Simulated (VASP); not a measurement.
**Electronic-structure run, with input and output: SnSe (part 3 of 4)**

SnSe (8 atoms in the cell); Kohn-Sham DFT of a periodic cell, PBE, spin-orbit coupling, VASP PAW PBE potentials, recommended, no spin polarisation (VASP 6.6.1); cutoff 520 eV, 2×6×6 k-mesh, Gaussian smearing of 0.03 eV. The structure derives from an entry of the Crystallography Open Database.

Geometry of the input (Å; fractional positions):
```
11.4865  0.0000  0.0000
0.0000  4.1722  0.0000
0.0000  -0.0000  4.3797
Sn 0.1176  0.2500  0.0932
Sn 0.3824  0.7500  0.5932
Sn 0.6176  0.2500  0.4068
Sn 0.8824  0.7500  0.9068
Se 0.3570  0.2500  0.0220
Se 0.1430  0.7500  0.5220
Se 0.8570  0.2500  0.4780
Se 0.6430  0.7500  0.9780
```

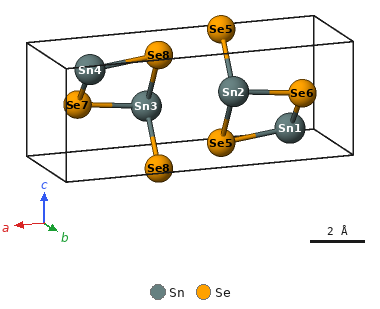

Fig. 1: The structure as given in the input (ball-and-stick view of the cell of the calculation, seen at an oblique angle; atoms are numbered from 1 in the order of the input). An atom can appear more than once, as a periodic image.

### Parts of OUTCAR, continued
```
     71       3.6038      1.00000
     72       3.6038      1.00000
     73       3.9632      1.00000
     74       3.9632      1.00000
     75       4.0021      1.00000
     76       4.0021      1.00000
     77       5.0930      1.00000
     78       5.0930      1.00000
     79       5.1248      1.00000
     80       5.1248      1.00000
     81       7.8748      0.00000
     82       7.8748      0.00000
     83       7.8960      0.00000
     84       7.8960      0.00000
     85       8.4079      0.00000
     86       8.4079      0.00000
     87       8.4175      0.00000
     88       8.4175      0.00000
     89       8.9065      0.00000
     90       8.9066      0.00000
     91       8.9184      0.00000
     92       8.9184      0.00000

 k-point     5 :       0.0000    0.3333    0.0000
  band No.  band energies     occupation
      1     -16.3228      1.00000
      2     -16.3228      1.00000
      3     -16.3209      1.00000
      4     -16.3209      1.00000
      5     -16.3201      1.00000
      6     -16.3201      1.00000
      7     -16.3176      1.00000
      8     -16.3176      1.00000
      9     -16.2952      1.00000
     10     -16.2952      1.00000
     11     -16.2930      1.00000
     12     -16.2930      1.00000
     13     -16.2880      1.00000
     14     -16.2880      1.00000
     15     -16.2871      1.00000
     16     -16.2871      1.00000
     17     -15.2953      1.00000
     18     -15.2953      1.00000
     19     -15.2918      1.00000
     20     -15.2918      1.00000
     21     -15.2904      1.00000
     22     -15.2904      1.00000
     23     -15.2884      1.00000
     24     -15.2884      1.00000
     25     -15.2813      1.00000
     26     -15.2813      1.00000
     27     -15.2757      1.00000
     28     -15.2757      1.00000
     29     -15.2712      1.00000
     30     -15.2712      1.00000
     31     -15.2671      1.00000
     32     -15.2671      1.00000
     33     -15.2509      1.00000
     34     -15.2509      1.00000
     35     -15.2455      1.00000
     36     -15.2455      1.00000
     37     -15.2411      1.00000
     38     -15.2411      1.00000
     39     -15.2399      1.00000
     40     -15.2399      1.00000
     41      -7.6274      1.00000
     42      -7.6274      1.00000
     43      -7.3713      1.00000
     44      -7.3713      1.00000
     45      -6.9784      1.00000
     46      -6.9784      1.00000
     47      -6.7522      1.00000
     48      -6.7522      1.00000
     49      -2.1756      1.00000
     50      -2.1756      1.00000
     51      -1.4530      1.00000
     52      -1.4530      1.00000
     53      -1.3547      1.00000
     54      -1.3547      1.00000
     55      -0.8446      1.00000
     56      -0.8446      1.00000
     57       1.2171      1.00000
     58       1.2171      1.00000
     59       2.6023      1.00000
     60       2.6023      1.00000
     61       2.8323      1.00000
     62       2.8323      1.00000
     63       3.0995      1.00000
     64       3.0995      1.00000
     65       3.1333      1.00000
     66       3.1333      1.00000
     67       3.3809      1.00000
     68       3.3809      1.00000
     69       3.8980      1.00000
     70       3.8980      1.00000
     71       4.0492      1.00000
     72       4.0492      1.00000
     73       4.4389      1.00000
     74       4.4389      1.00000
     75       4.7882      1.00000
     76       4.7882      1.00000
     77       4.8826      1.00000
     78       4.8826      1.00000
     79       5.5537      1.00000
     80       5.5537      1.00000
     81       6.1066      0.00000
     82       6.1066      0.00000
     83       6.9124      0.00000
     84       6.9124      0.00000
     85       7.3030      0.00000
     86       7.3030      0.00000
     87       7.4275      0.00000
     88       7.4275      0.00000
     89       7.7126      0.00000
     90       7.7126      0.00000
     91       8.1610      0.00000
     92       8.1610      0.00000

 [... the levels of 18 k-points are left out ...]

 k-point    24 :       0.5000    0.5000    0.3333
  band No.  band energies     occupation
      1     -16.3232      1.00000
      2     -16.3232      1.00000
      3     -16.3215      1.00000
      4     -16.3215      1.00000
      5     -16.3202      1.00000
      6     -16.3202      1.00000
      7     -16.3192      1.00000
      8     -16.3192      1.00000
      9     -16.2928      1.00000
     10     -16.2928      1.00000
     11     -16.2911      1.00000
     12     -16.2911      1.00000
     13     -16.2893      1.00000
     14     -16.2893      1.00000
     15     -16.2880      1.00000
     16     -16.2880      1.00000
     17     -15.2953      1.00000
     18     -15.2953      1.00000
     19     -15.2951      1.00000
     20     -15.2951      1.00000
     21     -15.2947      1.00000
     22     -15.2947      1.00000
     23     -15.2922      1.00000
     24     -15.2922      1.00000
     25     -15.2771      1.00000
     26     -15.2771      1.00000
     27     -15.2742      1.00000
     28     -15.2742      1.00000
     29     -15.2716      1.00000
     30     -15.2716      1.00000
     31     -15.2705      1.00000
     32     -15.2705      1.00000
     33     -15.2435      1.00000
     34     -15.2435      1.00000
     35     -15.2430      1.00000
     36     -15.2430      1.00000
     37     -15.2418      1.00000
     38     -15.2418      1.00000
     39     -15.2408      1.00000
     40     -15.2408      1.00000
     41      -6.8938      1.00000
     42      -6.8938      1.00000
     43      -6.8929      1.00000
     44      -6.8929      1.00000
     45      -6.8896      1.00000
     46      -6.8896      1.00000
     47      -6.8895      1.00000
     48      -6.8895      1.00000
     49      -1.3116      1.00000
     50      -1.3116      1.00000
     51      -1.3078      1.00000
     52      -1.3078      1.00000
     53      -1.2939      1.00000
     54      -1.2939      1.00000
     55      -1.2928      1.00000
     56      -1.2928      1.00000
     57       1.2284      1.00000
     58       1.2284      1.00000
     59       1.2556      1.00000
     60       1.2556      1.00000
     61       1.2664      1.00000
     62       1.2664      1.00000
     63       1.2847      1.00000
     64       1.2847      1.00000
     65       2.3003      1.00000
     66       2.3003      1.00000
     67       2.3571      1.00000
     68       2.3571      1.00000
     69       2.3902      1.00000
     70       2.3902      1.00000
     71       2.4370      1.00000
     72       2.4370      1.00000
     73       3.9761      1.00000
     74       3.9761      1.00000
     75       3.9817      1.00000
     76       3.9817      1.00000
     77       4.0439      1.00000
     78       4.0439      1.00000
     79       4.0588      1.00000
     80       4.0588      1.00000
     81       8.1115      0.00000
     82       8.1115      0.00000
     83       8.1480      0.00000
     84       8.1480      0.00000
     85       8.2089      0.00000
     86       8.2089      0.00000
     87       8.2416      0.00000
     88       8.2416      0.00000
     89       9.6052      0.00000
     90       9.6052      0.00000
     91       9.6294      0.00000
     92       9.6294      0.00000

 [... further k-points ...]

 [bands above 92 left out]

------------------------ aborting loop because EDIFF is reached ----------------------------------------

  FORCE on cell =-STRESS in cart. coord.  units (eV):
  Direction    XX          YY          ZZ          XY          YZ          ZX
  --------------------------------------------------------------------------------------
  -------------------------------------------------------------------------------------
  Total        3.2371194      2.9818636      2.9455709      0.0000000     -0.0000000      0.0000000
  in kB       24.7100220     22.7615690     22.4845346      0.0000000     -0.0000000      0.0000000
  external PRESSURE =      23.3187085 kB  Pullay stress =       0.0000000 kB

 VOLUME and BASIS-vectors are now :
 -----------------------------------------------------------------------------
  energy-cutoff  :      520.00
  volume of cell :      209.89
      direct lattice vectors                 reciprocal lattice vectors
    11.486494809  0.000000000  0.000000000     0.087058760  0.000000000  0.000000000
     0.000000000  4.172213673  0.000000000     0.000000000  0.239680917  0.000000000
     0.000000000  0.000000000  4.379677213     0.000000000  0.000000000  0.228327329

 POSITION                                       TOTAL-FORCE (eV/Angst)
 -----------------------------------------------------------------------------------
      1.35116      1.04305      0.40803         0.023521     -0.000000      0.013915
      4.39209      3.12916      2.59787        -0.023521     -0.000000      0.013915
      7.09441      1.04305      1.78180         0.023521      0.000000     -0.013915
     10.13534      3.12916      3.97164        -0.023521      0.000000     -0.013915
      4.10098      1.04305      0.09643        -0.003574      0.000000     -0.018373
      1.64227      3.12916      2.28627         0.003574      0.000000     -0.018373
      9.84423      1.04305      2.09341        -0.003574      0.000000      0.018373
      7.38551      3.12916      4.28325         0.003574      0.000000      0.018373
 -----------------------------------------------------------------------------------
    total drift:                                0.000000      0.000000      0.000000

  FREE ENERGIE OF THE ION-ELECTRON SYSTEM (eV)
  ---------------------------------------------------
  free  energy   TOTEN  =       -33.0004568531 eV

  energy  without entropy=      -33.0004568531  energy(sigma->0) =      -33.00045685

 Spin-Orbit-Coupling matrix elements

 Ion:    1  E_soc:     -0.0878446
 l=   1
     0.0000000    -0.0083430    -0.0085373
    -0.0083430     0.0000000    -0.0087028
    -0.0085373    -0.0087028     0.0000000
 l=   2
     0.0000000    -0.0012217     0.0000000    -0.0012229    -0.0048854
    -0.0012217     0.0000000    -0.0036631    -0.0012246    -0.0012339
     0.0000000    -0.0036631     0.0000000    -0.0036660     0.0000000
    -0.0012229    -0.0012246    -0.0036660     0.0000000    -0.0012216
    -0.0048854    -0.0012339     0.0000000    -0.0012216     0.0000000
 l=   3
     0.0000000     0.0000000     0.0000000     0.0000000     0.0000000     0.0000000     0.0000000
     0.0000000     0.0000000     0.0000000     0.0000000     0.0000000     0.0000000     0.0000000
     0.0000000     0.0000000     0.0000000     0.0000000     0.0000000     0.0000000     0.0000000
     0.0000000     0.0000000     0.0000000     0.0000000     0.0000000     0.0000000     0.0000000
     0.0000000     0.0000000     0.0000000     0.0000000     0.0000000     0.0000000     0.0000000
     0.0000000     0.0000000     0.0000000     0.0000000     0.0000000     0.0000000     0.0000000
     0.0000000     0.0000000     0.0000000     0.0000000     0.0000000     0.0000000     0.0000000

 Ion:    2  E_soc:     -0.0878446
 l=   1
     0.0000000    -0.0083430    -0.0085373
    -0.0083430     0.0000000    -0.0087028
    -0.0085373    -0.0087028     0.0000000
 l=   2
     0.0000000    -0.0012217     0.0000000    -0.0012229    -0.0048854
    -0.0012217     0.0000000    -0.0036631    -0.0012246    -0.0012339
     0.0000000    -0.0036631     0.0000000    -0.0036660     0.0000000
    -0.0012229    -0.0012246    -0.0036660     0.0000000    -0.0012216
    -0.0048854    -0.0012339     0.0000000    -0.0012216     0.0000000
 l=   3
     0.0000000     0.0000000     0.0000000     0.0000000     0.0000000     0.0000000     0.0000000
     0.0000000     0.0000000     0.0000000     0.0000000     0.0000000     0.0000000     0.0000000
     0.0000000     0.0000000     0.0000000     0.0000000     0.0000000     0.0000000     0.0000000
     0.0000000     0.0000000     0.0000000     0.0000000     0.0000000     0.0000000     0.0000000
     0.0000000     0.0000000     0.0000000     0.0000000     0.0000000     0.0000000     0.0000000
     0.0000000     0.0000000     0.0000000     0.0000000     0.0000000     0.0000000     0.0000000
     0.0000000     0.0000000     0.0000000     0.0000000     0.0000000     0.0000000     0.0000000

 Ion:    3  E_soc:     -0.0878446
 l=   1
     0.0000000    -0.0083430    -0.0085373
    -0.0083430     0.0000000    -0.0087028
    -0.0085373    -0.0087028     0.0000000
 l=   2
     0.0000000    -0.0012217     0.0000000    -0.0012229    -0.0048854
    -0.0012217     0.0000000    -0.0036631    -0.0012246    -0.0012339
     0.0000000    -0.0036631     0.0000000    -0.0036660     0.0000000
    -0.0012229    -0.0012246    -0.0036660     0.0000000    -0.0012216
    -0.0048854    -0.0012339     0.0000000    -0.0012216     0.0000000
 l=   3
     0.0000000     0.0000000     0.0000000     0.0000000     0.0000000     0.0000000     0.0000000
     0.0000000     0.0000000     0.0000000     0.0000000     0.0000000     0.0000000     0.0000000
     0.0000000     0.0000000     0.0000000     0.0000000     0.0000000     0.0000000     0.0000000
     0.0000000     0.0000000     0.0000000     0.0000000     0.0000000     0.0000000     0.0000000
     0.0000000     0.0000000     0.0000000     0.0000000     0.0000000     0.0000000     0.0000000
     0.0000000     0.0000000     0.0000000     0.0000000     0.0000000     0.0000000     0.0000000
     0.0000000     0.0000000     0.0000000     0.0000000     0.0000000     0.0000000     0.0000000

 Ion:    4  E_soc:     -0.0878446
 l=   1
     0.0000000    -0.0083430    -0.0085373
    -0.0083430     0.0000000    -0.0087028
    -0.0085373    -0.0087028     0.0000000
 l=   2
     0.0000000    -0.0012217     0.0000000    -0.0012229    -0.0048854
    -0.0012217     0.0000000    -0.0036631    -0.0012246    -0.0012339
     0.0000000    -0.0036631     0.0000000    -0.0036660     0.0000000
    -0.0012229    -0.0012246    -0.0036660     0.0000000    -0.0012216
    -0.0048854    -0.0012339     0.0000000    -0.0012216     0.0000000
 l=   3
     0.0000000     0.0000000     0.0000000     0.0000000     0.0000000     0.0000000     0.0000000
     0.0000000     0.0000000     0.0000000     0.0000000     0.0000000     0.0000000     0.0000000
     0.0000000     0.0000000     0.0000000     0.0000000     0.0000000     0.0000000     0.0000000
     0.0000000     0.0000000     0.0000000     0.0000000     0.0000000     0.0000000     0.0000000
     0.0000000     0.0000000     0.0000000     0.0000000     0.0000000     0.0000000     0.0000000
     0.0000000     0.0000000     0.0000000     0.0000000     0.0000000     0.0000000     0.0000000
     0.0000000     0.0000000     0.0000000     0.0000000     0.0000000     0.0000000     0.0000000

 Ion:    5  E_soc:     -0.0419912
 l=   1
     0.0000000    -0.0071439    -0.0069202
    -0.0071439     0.0000000    -0.0069443
    -0.0069202    -0.0069443     0.0000000
 l=   2
     0.0000000     0.0000011     0.0000000    -0.0000012     0.0000028
     0.0000011     0.0000000     0.0000043     0.0000014     0.0000012
     0.0000000     0.0000043     0.0000000     0.0000005     0.0000000
    -0.0000012     0.0000014     0.0000005     0.0000000     0.0000027
     0.0000028     0.0000012     0.0000000     0.0000027     0.0000000
 l=   3
     0.0000000     0.0000000     0.0000000     0.0000000     0.0000000     0.0000000     0.0000000
     0.0000000     0.0000000     0.0000000     0.0000000     0.0000000     0.0000000     0.0000000
     0.0000000     0.0000000     0.0000000     0.0000000     0.0000000     0.0000000     0.0000000
     0.0000000     0.0000000     0.0000000     0.0000000     0.0000000     0.0000000     0.0000000
     0.0000000     0.0000000     0.0000000     0.0000000     0.0000000     0.0000000     0.0000000
     0.0000000     0.0000000     0.0000000     0.0000000     0.0000000     0.0000000     0.0000000
     0.0000000     0.0000000     0.0000000     0.0000000     0.0000000     0.0000000     0.0000000

 Ion:    6  E_soc:     -0.0419912
 l=   1
     0.0000000    -0.0071439    -0.0069202
    -0.0071439     0.0000000    -0.0069443
    -0.0069202    -0.0069443     0.0000000
 l=   2
     0.0000000     0.0000011     0.0000000    -0.0000012     0.0000028
     0.0000011     0.0000000     0.0000043     0.0000014     0.0000012
     0.0000000     0.0000043     0.0000000     0.0000005     0.0000000
    -0.0000012     0.0000014     0.0000005     0.0000000     0.0000027
     0.0000028     0.0000012     0.0000000     0.0000027     0.0000000
 l=   3
     0.0000000     0.0000000     0.0000000     0.0000000     0.0000000     0.0000000     0.0000000
     0.0000000     0.0000000     0.0000000     0.0000000     0.0000000     0.0000000     0.0000000
     0.0000000     0.0000000     0.0000000     0.0000000     0.0000000     0.0000000     0.0000000
     0.0000000     0.0000000     0.0000000     0.0000000     0.0000000     0.0000000     0.0000000
     0.0000000     0.0000000     0.0000000     0.0000000     0.0000000     0.0000000     0.0000000
     0.0000000     0.0000000     0.0000000     0.0000000     0.0000000     0.0000000     0.0000000
     0.0000000     0.0000000     0.0000000     0.0000000     0.0000000     0.0000000     0.0000000

 Ion:    7  E_soc:     -0.0419912
 l=   1
     0.0000000    -0.0071439    -0.0069202
    -0.0071439     0.0000000    -0.0069443
    -0.0069202    -0.0069443     0.0000000
 l=   2
     0.0000000     0.0000011     0.0000000    -0.0000012     0.0000028
     0.0000011     0.0000000     0.0000043     0.0000014     0.0000012
     0.0000000     0.0000043     0.0000000     0.0000005     0.0000000
    -0.0000012     0.0000014     0.0000005     0.0000000     0.0000027
     0.0000028     0.0000012     0.0000000     0.0000027     0.0000000
 l=   3
     0.0000000     0.0000000     0.0000000     0.0000000     0.0000000     0.0000000     0.0000000
     0.0000000     0.0000000     0.0000000     0.0000000     0.0000000     0.0000000     0.0000000
     0.0000000     0.0000000     0.0000000     0.0000000     0.0000000     0.0000000     0.0000000
     0.0000000     0.0000000     0.0000000     0.0000000     0.0000000     0.0000000     0.0000000
     0.0000000     0.0000000     0.0000000     0.0000000     0.0000000     0.0000000     0.0000000
     0.0000000     0.0000000     0.0000000     0.0000000     0.0000000     0.0000000     0.0000000
     0.0000000     0.0000000     0.0000000     0.0000000     0.0000000     0.0000000     0.0000000
```

The PBE band structure with spin-orbit coupling behind this (8 atoms in its input) needed 77 min of wall time on 2 MPI ranks of Intel Xeon 6975P-C (Granite Rapids). The command was `mpirun -np 2 vasp_ncl > vasp.out`. The host was shared, so the time is rough.
